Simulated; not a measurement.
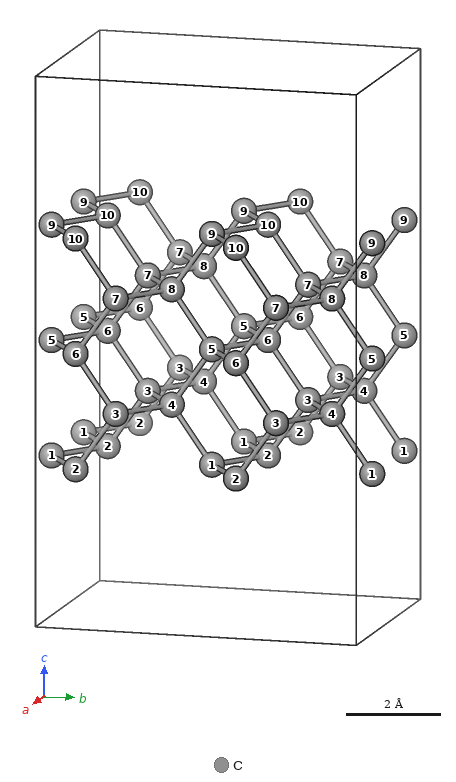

The starting structure (ball-and-stick view of the 2 × 2 repeat of the cell, with the vacuum cut short, seen slightly off an axis; atoms are numbered from 1 in the order of the input). An atom can appear more than once, as a periodic image. Near neighbours in the periodic cell (some may lie outside the picture): C has 3 C at 1.55 Å; C has 4 C at 1.55 Å.

# Geometry relaxation of C (part 1 of 2)

- system: C (slab, 10 atoms in the cell)
- method: DFT PBE, scalar-relativistic, plane waves, PAW, PAW set soft_1, no spin polarisation

The structure derives from an entry of the Crystallography Open Database. The input holds or restrains some coordinates. Figures and captions count atoms from 1; the log counts them from 0 in places.

What the program printed:
```
Engine: dft, aarch64-unknown-linux-gnu
Pseudopotentials: kind: paw
Pseudopotential: C, paw, valence charge 4, recommended cutoff 420 eV (normal), [file]
Functional definition: PBE
  parameter kappa = 0.804
  parameter beta = 0.06672455060314922
  exchange = pbe_x(kappa = kappa, mu = beta*pi^2/3)
  correlation = pbe_c(beta = beta)
Crystal: 10 atoms, lattice volume = 171.836 Å³
Basis set: ecut = 420 eV, 3345 PW (Γ), exchange–correlation on 36×48×256 points (8 copies of the dense FFT grid, shifted against one another)
Bands: 30, of which v1, the nominal top of the filled ones, is band 20 counted from 1 (19 counted from 0)
Symmetry: 4 space group operations
k-points: 30 of 80
Non-local potential: C, projectors of the file, l = 0: 2, l = 1: 2, l = 2: 1
PAW form: soft (Blöchl's): semilocal exchange-correlation on the pseudo side does not see the compensation charge
PAW one-centre angular grid: C, 110 points (default); XC on 64 Gauss nodes
Initial density: superposition of atomic densities (neutral atoms: chi_scale 0, normalization atom)
Initial wavefunctions: pseudopotential atomic-orbital guess
Functional: x = pbe(κ = 0.804, μ = 0.2195149727645171), c = pbe(β = 0.06672455060314922)
SCF iter   1: F=—  HF=-2503.071765 eV  |F-HF|=—  |Δ(HF+E_count)|=         —  Δρ=7.39e-2  dr2=7.52e0  ethr=3.10e-3  p=0.000 e·Å  D=4.84e-14 V/Å  ΔV_dip=-0.00 eV  dr2_dipole=7.11e-8  V_vac-E_F(+/−)=8.31/8.31 eV  ⟨swp⟩=8.6  Hψ=5607  notcnv=0  defer=27
efield: sawtooth ramp at fractional position 0.9800 (placed from the atoms, in the widest stretch of the axis that holds none; the zero of the levels goes with the place), width 0.0400; the density the first Hamiltonian is built on has a dipole p = 0.000 e·Å; the dipole correction subtracts the counter field D = 4.84e-14 V/Å, which shifts the + side's vacuum level by -0.00 eV against the − side's; the planar-averaged density in the ramp window peaks in size at 1.0e-7 e/Å³
preconditioner: auto → LDOS  [metal: Δε(μ)=0.014 eV  Ē_g=15.310 eV  σ=0.050 eV  W_gap=0.16  n_scr=26 (ndim 8)  ℏωp=17.9 eV  f_vac=0.555  D(μ)=3.58/eV (n_scr^D=20)  β→1.0]
SCF iter   2: F=—  HF=-2500.681707 eV  |F-HF|=—  |Δ(HF+E_count)|=    2.39e0  Δρ=2.00e-2  dr2=6.82e-1  ethr=3.10e-3  p=-0.000 e·Å  D=-1.11e-4 V/Å  ΔV_dip=0.00 eV  dr2_dipole=2.72e-5  V_vac-E_F(+/−)=6.53/6.53 eV  ⟨swp⟩=4.1  Hψ=2521  notcnv=0  defer=110
SCF iter   3: F=—  HF=-2500.574001 eV  |F-HF|=—  |Δ(HF+E_count)|=   1.08e-1  Δρ=4.96e-3  dr2=9.23e-2  ethr=1.71e-3  p=-0.000 e·Å  D=-1.39e-5 V/Å  ΔV_dip=0.00 eV  dr2_dipole=1.07e-8  V_vac-E_F(+/−)=6.52/6.51 eV  ⟨swp⟩=2.9  Hψ=1640  notcnv=0  defer=112
SCF iter   4: F=—  HF=-2500.554334 eV  |F-HF|=—  |Δ(HF+E_count)|=   1.97e-2  Δρ=1.80e-3  dr2=1.22e-2  ethr=2.31e-4  p=-0.000 e·Å  D=-7.56e-6 V/Å  ΔV_dip=0.00 eV  dr2_dipole=3.12e-9  V_vac-E_F(+/−)=6.24/6.24 eV  ⟨swp⟩=3.3  Hψ=1789  notcnv=0  defer=109
SCF iter   5: F=—  HF=-2500.552044 eV  |F-HF|=—  |Δ(HF+E_count)|=   2.29e-3  Δρ=5.45e-4  dr2=1.22e-3  ethr=3.04e-5  p=0.000 e·Å  D=2.16e-7 V/Å  ΔV_dip=-0.00 eV  dr2_dipole=6.44e-12  V_vac-E_F(+/−)=6.12/6.12 eV  ⟨swp⟩=2.6  Hψ=1600  notcnv=0  defer=109
SCF iter   6: F=—  HF=-2500.551826 eV  |F-HF|=—  |Δ(HF+E_count)|=   2.18e-4  Δρ=1.70e-4  dr2=1.18e-4  ethr=3.04e-6  p=0.000 e·Å  D=2.04e-6 V/Å  ΔV_dip=-0.00 eV  dr2_dipole=3.74e-11  V_vac-E_F(+/−)=6.06/6.06 eV  ⟨swp⟩=2.4  Hψ=1549  notcnv=0  defer=109
SCF iter   7: F=-2500.551804 eV  HF=-2500.551810 eV  |F-HF|=5.80e-6  |Δ(HF+E_count)|=   1.59e-5  Δρ=6.54e-5  dr2=1.25e-5  ethr=5.63e-8  p=0.000 e·Å  D=1.03e-6 V/Å  ΔV_dip=-0.00 eV  dr2_dipole=2.18e-11  V_vac-E_F(+/−)=6.04/6.04 eV  ⟨swp⟩=24.9  Hψ=11983  notcnv=0
SCF 1 converged in 7 iterations: F = -2500.551804 eV  dr2 = 1.25e-5
  greatest PAW one-centre occupation: 0.649 electrons in one spin orbital (limit 2), on the C atom at site 5 (counted from 0), in its partial waves of l = 0
relax step   1: F+E_penalty+E_count = -2500.55180440 eV  Δ(F+E_penalty+E_count) = +0.000e0 eV  max|allowed force component| = 4.410e0 eV/Å  Δτ_max = 0.0000 Å  (7 SCF iters, dr2 threshold 2.25e-5 eV, accepted)
Initial density: handed on by an earlier stage of this run
Initial wavefunctions: those handed on with the density
iter 1 solved again at ethr=6.19e-4 eV; its pass at ethr=3.10e-3 eV (dr2=2.48e-1 eV) is discarded
SCF iter   1: F=—  HF=-2501.249168 eV  |F-HF|=—  |Δ(HF+E_count)|=         —  Δρ=1.17e-2  dr2=2.65e-1  ethr=6.19e-4  p=0.000 e·Å  D=1.04e-6 V/Å  ΔV_dip=-0.00 eV  dr2_dipole=6.75e-3  V_vac-E_F(+/−)=6.04/6.04 eV  ⟨swp⟩=2.1  Hψ=4304  notcnv=0  defer=111
efield: sawtooth ramp at fractional position 0.9800 (handed on by an earlier solve), width 0.0400; the density the first Hamiltonian is built on has a dipole p = 0.000 e·Å; the dipole correction subtracts the counter field D = 1.04e-6 V/Å, which shifts the + side's vacuum level by -0.00 eV against the − side's; the planar-averaged density in the ramp window peaks in size at 1.3e-6 e/Å³
preconditioner: auto → LDOS  [insulator: Δε(μ)=0.067 eV  Ē_g=15.067 eV  σ=0.050 eV  W_gap=0.64  n_scr=26 (ndim 8)  ℏωp=17.9 eV  f_vac=0.568  D(μ)=2.14/eV (n_scr^D=8)  ε∞_Penn≈2.4  β→1.0]
SCF iter   2: F=—  HF=-2501.235115 eV  |F-HF|=—  |Δ(HF+E_count)|=   1.41e-2  Δρ=1.05e-2  dr2=1.31e0  ethr=6.19e-4  p=0.020 e·Å  D=2.16e-2 V/Å  ΔV_dip=-0.41 eV  dr2_dipole=4.41e-1  V_vac-E_F(+/−)=5.52/5.93 eV  ⟨swp⟩=3.9  Hψ=1878  notcnv=0  defer=109  recentre
SCF iter   3: F=—  HF=-2501.177351 eV  |F-HF|=—  |Δ(HF+E_count)|=   5.78e-2  Δρ=2.52e-3  dr2=1.94e-2  ethr=6.19e-4  p=0.011 e·Å  D=1.18e-2 V/Å  ΔV_dip=-0.23 eV  dr2_dipole=3.55e-3  V_vac-E_F(+/−)=5.82/6.05 eV  ⟨swp⟩=2.8  Hψ=1590  notcnv=0  defer=108
SCF iter   4: F=—  HF=-2501.176565 eV  |F-HF|=—  |Δ(HF+E_count)|=   7.86e-4  Δρ=5.34e-4  dr2=1.69e-3  ethr=4.85e-5  p=0.014 e·Å  D=1.50e-2 V/Å  ΔV_dip=-0.29 eV  dr2_dipole=3.41e-4  V_vac-E_F(+/−)=5.75/6.04 eV  ⟨swp⟩=2.4  Hψ=1440  notcnv=0  defer=110
SCF iter   5: F=—  HF=-2501.176521 eV  |F-HF|=—  |Δ(HF+E_count)|=   4.41e-5  Δρ=1.35e-4  dr2=3.71e-5  ethr=2.50e-7  p=0.015 e·Å  D=1.62e-2 V/Å  ΔV_dip=-0.31 eV  dr2_dipole=3.01e-7  V_vac-E_F(+/−)=5.74/6.04 eV  ⟨swp⟩=25.7  Hψ=12185  notcnv=0
SCF iter   6: F=-2501.176526 eV  HF=-2501.176527 eV  |F-HF|=8.25e-7  |Δ(HF+E_count)|=   6.21e-6  Δρ=4.80e-5  dr2=5.15e-6  ethr=9.28e-8  p=0.016 e·Å  D=1.66e-2 V/Å  ΔV_dip=-0.32 eV  dr2_dipole=3.88e-9  V_vac-E_F(+/−)=5.73/6.04 eV  ⟨swp⟩=19.8  Hψ=10514  notcnv=0
SCF 2 converged in 6 iterations: F = -2501.176526 eV  dr2 = 5.15e-6
  Residual-converged pass: ⟨swp⟩=1.0  Hψ=1021  notcnv=0  max |occ|·‖R‖ = 7.0e-9 eV (tolerance 1.0e-8 eV)  dr2=5.15e-6  dr2_onsite=3.77e-8  max |Δocc| = 2.4e-10
  greatest PAW one-centre occupation: 0.652 electrons in one spin orbital (limit 2), on the C atom at site 9 (counted from 0), in its partial waves of l = 0
relax step   2: F+E_penalty+E_count = -2501.17652613 eV  Δ(F+E_penalty+E_count) = -6.247e-1 eV  max|allowed force component| = 1.965e0 eV/Å  Δτ_max = 0.1106 Å  (6 SCF iters, dr2 threshold 1.00e-4 eV, accepted)
iter 1 solved again at ethr=1.24e-3 eV; its pass at ethr=3.10e-3 eV (dr2=4.95e-1 eV) is discarded
SCF iter   1: F=—  HF=-2501.459405 eV  |F-HF|=—  |Δ(HF+E_count)|=         —  Δρ=1.85e-2  dr2=4.97e-1  ethr=1.24e-3  p=0.016 e·Å  D=1.66e-2 V/Å  ΔV_dip=-0.32 eV  dr2_dipole=1.17e-2  V_vac-E_F(+/−)=5.70/6.01 eV  ⟨swp⟩=1.0  Hψ=5011  notcnv=0  defer=72
efield: sawtooth ramp at fractional position 0.9800 (handed on by an earlier solve), width 0.0400; the density the first Hamiltonian is built on has a dipole p = 0.016 e·Å; the dipole correction subtracts the counter field D = 1.66e-2 V/Å, which shifts the + side's vacuum level by -0.32 eV against the − side's; the planar-averaged density in the ramp window peaks in size at 6.6e-7 e/Å³
preconditioner: auto → LDOS  [metal: Δε(μ)=0.031 eV  Ē_g=15.246 eV  σ=0.050 eV  W_gap=0.34  n_scr=26 (ndim 8)  ℏωp=17.9 eV  f_vac=0.577  D(μ)=2.27/eV (n_scr^D=8)  β→1.0]
SCF iter   2: F=—  HF=-2501.359337 eV  |F-HF|=—  |Δ(HF+E_count)|=   1.00e-1  Δρ=9.23e-3  dr2=2.42e-1  ethr=1.24e-3  p=0.057 e·Å  D=6.01e-2 V/Å  ΔV_dip=-1.15 eV  dr2_dipole=4.45e-3  V_vac-E_F(+/−)=4.88/6.03 eV  ⟨swp⟩=4.2  Hψ=2098  notcnv=0  defer=77
SCF iter   3: F=—  HF=-2501.286316 eV  |F-HF|=—  |Δ(HF+E_count)|=   7.30e-2  Δρ=1.05e-3  dr2=5.00e-3  ethr=6.04e-4  p=0.042 e·Å  D=4.45e-2 V/Å  ΔV_dip=-0.85 eV  dr2_dipole=1.02e-3  V_vac-E_F(+/−)=5.20/6.05 eV  ⟨swp⟩=3.2  Hψ=1793  notcnv=0  defer=110
SCF iter   4: F=—  HF=-2501.285871 eV  |F-HF|=—  |Δ(HF+E_count)|=   4.44e-4  Δρ=2.95e-4  dr2=1.99e-4  ethr=1.25e-5  p=0.042 e·Å  D=4.47e-2 V/Å  ΔV_dip=-0.85 eV  dr2_dipole=2.34e-5  V_vac-E_F(+/−)=5.20/6.05 eV  ⟨swp⟩=2.2  Hψ=1586  notcnv=0  defer=111
SCF iter   5: F=-2501.285909 eV  HF=-2501.285910 eV  |F-HF|=7.98e-7  |Δ(HF+E_count)|=   3.86e-5  Δρ=5.79e-5  dr2=8.35e-6  ethr=2.50e-7  p=0.043 e·Å  D=4.51e-2 V/Å  ΔV_dip=-0.86 eV  dr2_dipole=9.57e-8  V_vac-E_F(+/−)=5.20/6.06 eV  ⟨swp⟩=24.1  Hψ=11719  notcnv=0
SCF 3 converged in 5 iterations: F = -2501.285909 eV  dr2 = 8.35e-6
  greatest PAW one-centre occupation: 0.673 electrons in one spin orbital (limit 2), on the C atom at site 9 (counted from 0), in its partial waves of l = 0
relax step   3: F+E_penalty+E_count = -2501.28590928 eV  Δ(F+E_penalty+E_count) = -1.094e-1 eV  max|allowed force component| = 1.193e0 eV/Å  Δτ_max = 0.1558 Å  (5 SCF iters, dr2 threshold 1.00e-4 eV, accepted)
iter 1 solved again at ethr=5.49e-4 eV; its pass at ethr=3.10e-3 eV (dr2=2.20e-1 eV) is discarded
SCF iter   1: F=—  HF=-2501.451195 eV  |F-HF|=—  |Δ(HF+E_count)|=         —  Δρ=1.09e-2  dr2=2.29e-1  ethr=5.49e-4  p=0.043 e·Å  D=4.51e-2 V/Å  ΔV_dip=-0.86 eV  dr2_dipole=3.88e-2  V_vac-E_F(+/−)=5.24/6.10 eV  ⟨swp⟩=1.6  Hψ=3922  notcnv=0  defer=118
efield: sawtooth ramp at fractional position 0.9800 (handed on by an earlier solve), width 0.0400; the density the first Hamiltonian is built on has a dipole p = 0.043 e·Å; the dipole correction subtracts the counter field D = 4.51e-2 V/Å, which shifts the + side's vacuum level by -0.86 eV against the − side's; the planar-averaged density in the ramp window peaks in size at 8.0e-7 e/Å³
preconditioner: auto → LDOS  [metal: Δε(μ)=0.048 eV  Ē_g=14.984 eV  σ=0.050 eV  W_gap=0.43  n_scr=26 (ndim 8)  ℏωp=17.9 eV  f_vac=0.571  D(μ)=2.06/eV (n_scr^D=8)  β→1.0]
SCF iter   2: F=—  HF=-2501.432063 eV  |F-HF|=—  |Δ(HF+E_count)|=   1.91e-2  Δρ=6.19e-3  dr2=1.18e-1  ethr=5.49e-4  p=0.020 e·Å  D=2.11e-2 V/Å  ΔV_dip=-0.40 eV  dr2_dipole=2.45e-3  V_vac-E_F(+/−)=5.66/6.06 eV  ⟨swp⟩=4.0  Hψ=2074  notcnv=0  defer=118
SCF iter   3: F=—  HF=-2501.395198 eV  |F-HF|=—  |Δ(HF+E_count)|=   3.69e-2  Δρ=7.90e-4  dr2=2.16e-3  ethr=2.96e-4  p=0.032 e·Å  D=3.32e-2 V/Å  ΔV_dip=-0.63 eV  dr2_dipole=2.89e-4  V_vac-E_F(+/−)=5.43/6.06 eV  ⟨swp⟩=3.0  Hψ=1588  notcnv=0  defer=119
SCF iter   4: F=—  HF=-2501.395031 eV  |F-HF|=—  |Δ(HF+E_count)|=   1.67e-4  Δρ=2.10e-4  dr2=1.20e-4  ethr=5.40e-6  p=0.032 e·Å  D=3.32e-2 V/Å  ΔV_dip=-0.63 eV  dr2_dipole=3.20e-5  V_vac-E_F(+/−)=5.43/6.06 eV  ⟨swp⟩=2.3  Hψ=1698  notcnv=0  defer=118
SCF iter   5: F=-2501.395027 eV  HF=-2501.395036 eV  |F-HF|=9.21e-6  |Δ(HF+E_count)|=   4.45e-6  Δρ=6.20e-5  dr2=1.19e-5  ethr=2.50e-7  p=0.031 e·Å  D=3.29e-2 V/Å  ΔV_dip=-0.63 eV  dr2_dipole=1.95e-6  V_vac-E_F(+/−)=5.43/6.06 eV  ⟨swp⟩=23.2  Hψ=11082  notcnv=0
SCF 4 converged in 5 iterations: F = -2501.395027 eV  dr2 = 1.19e-5
  greatest PAW one-centre occupation: 0.663 electrons in one spin orbital (limit 2), on the C atom at site 9 (counted from 0), in its partial waves of l = 0
relax step   4: F+E_penalty+E_count = -2501.39502670 eV  Δ(F+E_penalty+E_count) = -1.091e-1 eV  max|allowed force component| = 4.512e-1 eV/Å  Δτ_max = 0.0910 Å  (5 SCF iters, dr2 threshold 1.00e-4 eV, accepted)
SCF iter   1: F=—  HF=-2501.419533 eV  |F-HF|=—  |Δ(HF+E_count)|=         —  Δρ=4.83e-3  dr2=4.12e-2  ethr=1.18e-3  p=0.031 e·Å  D=3.29e-2 V/Å  ΔV_dip=-0.63 eV  dr2_dipole=4.62e-3  V_vac-E_F(+/−)=5.41/6.04 eV  ⟨swp⟩=3.1  Hψ=2108  notcnv=0  defer=113
efield: sawtooth ramp at fractional position 0.9800 (handed on by an earlier solve), width 0.0400; the density the first Hamiltonian is built on has a dipole p = 0.031 e·Å; the dipole correction subtracts the counter field D = 3.29e-2 V/Å, which shifts the + side's vacuum level by -0.63 eV against the − side's; the planar-averaged density in the ramp window peaks in size at 4.0e-7 e/Å³
preconditioner: auto → LDOS  [insulator: Δε(μ)=0.057 eV  Ē_g=15.099 eV  σ=0.050 eV  W_gap=0.57  n_scr=26 (ndim 8)  ℏωp=17.9 eV  f_vac=0.574  D(μ)=2.04/eV (n_scr^D=8)  ε∞_Penn≈2.4  β→1.0]
SCF iter   2: F=—  HF=-2501.415838 eV  |F-HF|=—  |Δ(HF+E_count)|=   3.69e-3  Δρ=2.36e-3  dr2=2.06e-2  ethr=1.03e-4  p=0.036 e·Å  D=3.76e-2 V/Å  ΔV_dip=-0.72 eV  dr2_dipole=1.10e-3  V_vac-E_F(+/−)=5.34/6.05 eV  ⟨swp⟩=3.6  Hψ=2249  notcnv=0  defer=115
SCF iter   3: F=—  HF=-2501.410275 eV  |F-HF|=—  |Δ(HF+E_count)|=   5.56e-3  Δρ=3.19e-4  dr2=3.40e-4  ethr=5.15e-5  p=0.031 e·Å  D=3.30e-2 V/Å  ΔV_dip=-0.63 eV  dr2_dipole=5.76e-5  V_vac-E_F(+/−)=5.42/6.05 eV  ⟨swp⟩=2.5  Hψ=1512  notcnv=0  defer=115
SCF iter   4: F=-2501.410223 eV  HF=-2501.410239 eV  |F-HF|=1.65e-5  |Δ(HF+E_count)|=   3.52e-5  Δρ=8.08e-5  dr2=2.02e-5  ethr=7.28e-8  p=0.031 e·Å  D=3.28e-2 V/Å  ΔV_dip=-0.62 eV  dr2_dipole=3.28e-6  V_vac-E_F(+/−)=5.43/6.05 eV  ⟨swp⟩=22.5  Hψ=11594  notcnv=0
SCF 5 converged in 4 iterations: F = -2501.410223 eV  dr2 = 2.02e-5
  greatest PAW one-centre occupation: 0.664 electrons in one spin orbital (limit 2), on the C atom at site 9 (counted from 0), in its partial waves of l = 0
relax step   5: F+E_penalty+E_count = -2501.41022283 eV  Δ(F+E_penalty+E_count) = -1.520e-2 eV  max|allowed force component| = 1.073e-1 eV/Å  Δτ_max = 0.0334 Å  (4 SCF iters, dr2 threshold 2.91e-5 eV, accepted)
SCF iter   1: F=—  HF=-2501.411375 eV  |F-HF|=—  |Δ(HF+E_count)|=         —  Δρ=1.02e-3  dr2=2.16e-3  ethr=5.47e-5  p=0.031 e·Å  D=3.28e-2 V/Å  ΔV_dip=-0.62 eV  dr2_dipole=4.26e-4  V_vac-E_F(+/−)=5.43/6.05 eV  ⟨swp⟩=2.0  Hψ=2025  notcnv=0  defer=118
efield: sawtooth ramp at fractional position 0.9800 (handed on by an earlier solve), width 0.0400; the density the first Hamiltonian is built on has a dipole p = 0.031 e·Å; the dipole correction subtracts the counter field D = 3.28e-2 V/Å, which shifts the + side's vacuum level by -0.62 eV against the − side's; the planar-averaged density in the ramp window peaks in size at 9.1e-7 e/Å³
preconditioner: auto → LDOS  [insulator: Δε(μ)=0.058 eV  Ē_g=15.079 eV  σ=0.050 eV  W_gap=0.55  n_scr=26 (ndim 8)  ℏωp=17.9 eV  f_vac=0.573  D(μ)=1.99/eV (n_scr^D=8)  ε∞_Penn≈2.4  β→1.0]
SCF iter   2: F=—  HF=-2501.411146 eV  |F-HF|=—  |Δ(HF+E_count)|=   2.29e-4  Δρ=4.43e-4  dr2=9.17e-4  ethr=5.41e-6  p=0.030 e·Å  D=3.19e-2 V/Å  ΔV_dip=-0.61 eV  dr2_dipole=1.87e-4  V_vac-E_F(+/−)=5.44/6.05 eV  ⟨swp⟩=2.4  Hψ=1948  notcnv=0  defer=116
SCF iter   3: F=—  HF=-2501.410989 eV  |F-HF|=—  |Δ(HF+E_count)|=   1.57e-4  Δρ=5.99e-5  dr2=9.67e-6  ethr=2.29e-6  p=0.031 e·Å  D=3.29e-2 V/Å  ΔV_dip=-0.63 eV  dr2_dipole=5.55e-7  V_vac-E_F(+/−)=5.42/6.05 eV  ⟨swp⟩=2.2  Hψ=1329  notcnv=0  defer=116
SCF iter   4: F=—  HF=-2501.411068 eV  |F-HF|=—  |Δ(HF+E_count)|=   7.93e-5  Δρ=1.80e-5  dr2=1.93e-6  ethr=2.42e-8  p=0.031 e·Å  D=3.29e-2 V/Å  ΔV_dip=-0.63 eV  dr2_dipole=3.81e-7  V_vac-E_F(+/−)=5.42/6.05 eV  ⟨swp⟩=2.9  Hψ=1747  notcnv=0  defer=116
SCF iter   5: F=-2501.411068 eV  HF=-2501.411068 eV  |F-HF|=5.70e-8  |Δ(HF+E_count)|=   1.94e-8  Δρ=4.31e-6  dr2=5.27e-8  ethr=2.50e-10  p=0.031 e·Å  D=3.29e-2 V/Å  ΔV_dip=-0.63 eV  dr2_dipole=1.25e-8  V_vac-E_F(+/−)=5.42/6.05 eV  ⟨swp⟩=17.9  Hψ=9080  notcnv=0
SCF 6 converged in 5 iterations: F = -2501.411068 eV  dr2 = 5.27e-8
relax step   6: F+E_penalty+E_count = -2501.41106843 eV  Δ(F+E_penalty+E_count) = -8.456e-4 eV  max|allowed force component| = 8.863e-3 eV/Å  Δτ_max = 0.0073 Å  (5 SCF iters, accepted)
```

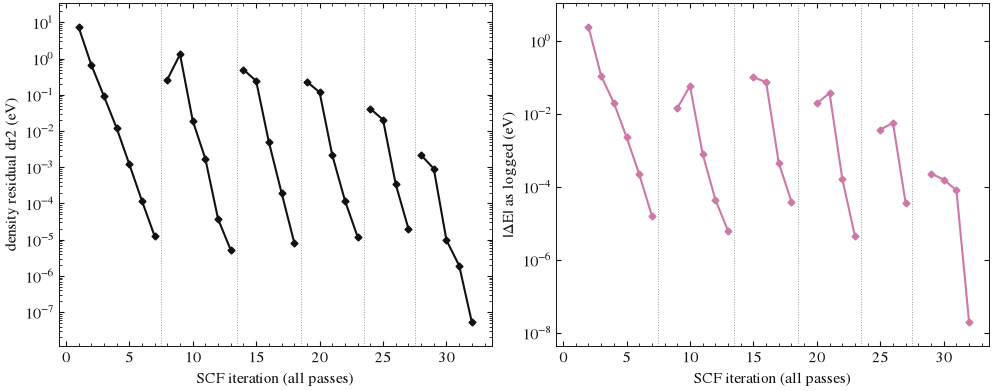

Convergence of the self-consistent field: density residual dr2 and size of the energy change against the SCF iteration. The dotted lines part the SCF passes of the relaxation: geometry steps, rejected trials and re-solves on a re-selected basis. The 6 passes take 4 to 7 iterations each, 32 in all.

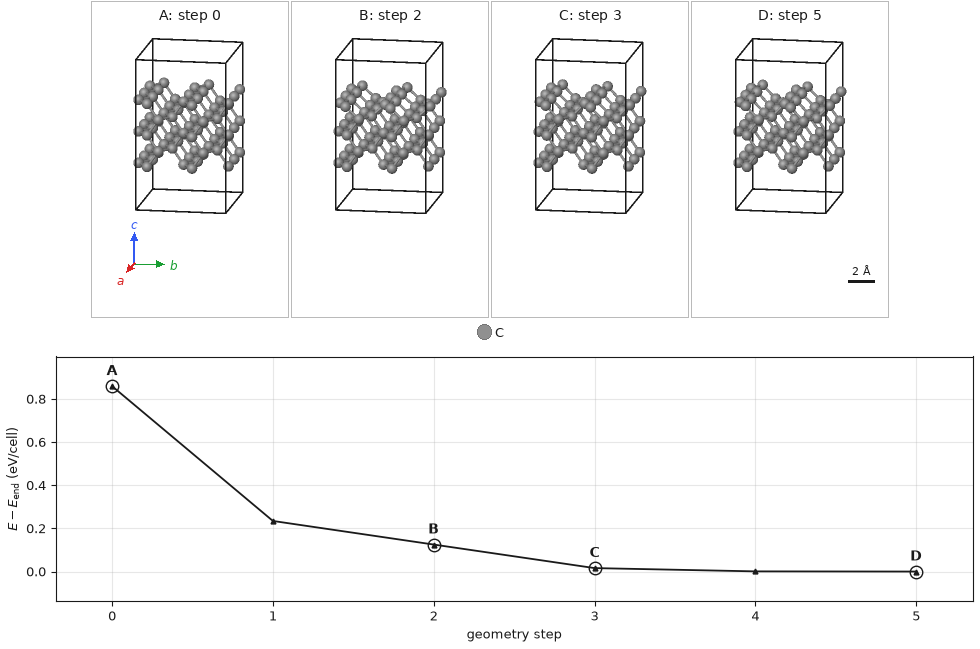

Frames of the restrained relaxation (ball-and-stick view of the 3 × 2 repeat of the cell, with the vacuum cut short, seen slightly off an axis) above the curves, on which the letters mark them (the first geometry is step 0 here and step 1 in the log).

Timing: a run of the PBE relaxation behind this (10 atoms in its input) needed 21 s of wall time on 2 threads of AMD EPYC 9R45 (Zen 5), with a peak memory of 0.51 GiB. Command: `dft run input.yaml --threads 2 --pin off --max-ram 6144MiB --backend cpu --events-out ev --progress --plain --runs-dir out`. The host was shared with other jobs. The program was a development build.
